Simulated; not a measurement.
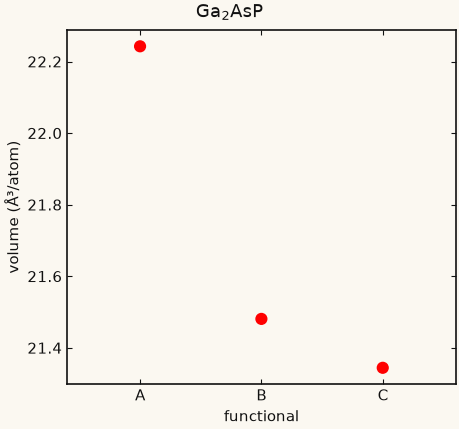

The picture above shows the volume by functional for Ga₂AsP, space group R3m (No. 160). The labels are replaced by letters. In alphabetical order the cases are: PBE; PBE+D3(BJ); PBEsol.

The cell holds 4 atoms.

Calculation: volume and cell lengths of one structure relaxed by several density functionals; plane waves with PAW datasets, Γ-centred k mesh. All runs: no spin polarisation.

- occupations: Gaussian
- smearing width: 0.02 eV

The space group named is that of the starting cell.

> Which letter stands for which functional?

A: PBE (22.2 Å³/atom); B: PBE+D3(BJ) (21.5 Å³/atom); C: PBEsol (21.3 Å³/atom).

Limits of the calculation: odd k mesh can miss points on the zone edge.

Cost: 3 of the runs behind this (inputs of 4 atoms) took 1.9 min of wall time each, on one thread of Arm Neoverse V1. The hosts were shared, and the program was a development build.
